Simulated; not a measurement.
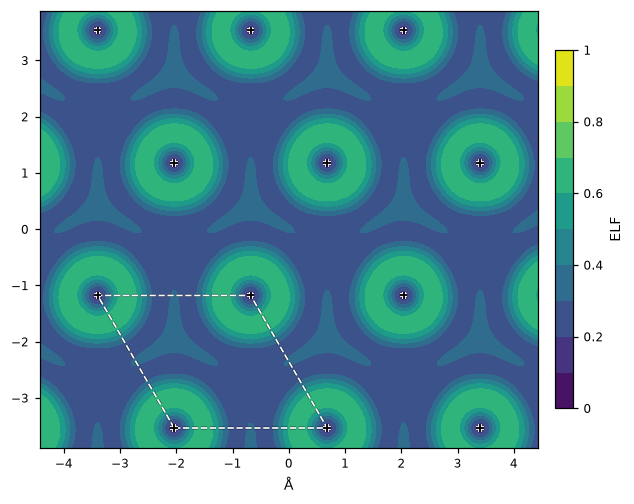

The electron localisation function on a plane through atoms (crosses mark nuclei in the plane).

All numbers below come from an electronic-structure code, DFT PBE, scalar-relativistic, plane waves, PAW.

Candidates:
A. AlNi, a = 2.89 Å, b = 2.89 Å, c = 2.90 Å, α = 90.00°, β = 90.00°, γ = 90.00°. Space group P4/mmm; a cell that goes back to a database of computed crystals (as listed there, or changed since), not necessarily the ambient phase; computed without spin polarisation.
B. Ru, a = 2.72 Å, b = 2.72 Å, c = 4.30 Å, α = 90.00°, β = 90.00°, γ = 120.00°. Space group P6₃/mmc; computed without spin polarisation.
C. CoO, a = 3.05 Å, b = 3.05 Å, c = 4.26 Å, α = 90.00°, β = 90.00°, γ = 90.00°. Space group I4/mmm; changed on purpose from its base cell (volume × 1.03, shape and atoms relaxed); computed pressure about −5 GPa in this cell; spin-polarised.

> Which system is this?

Candidate B: Ru on the (001) plane of the conventional cell, which holds Ru. Ru–Ru (2.72 Å): the ELF is about 0.30 at the midpoint.

Timing: 3 timed runs behind this (inputs of 2 atoms) took 4.9 to 90 s of wall time each, on 1 to 4 threads of Arm Neoverse V1 or Intel Xeon Platinum 8488C (Sapphire Rapids). The hosts were shared, so the times are rough. The program was a development build.
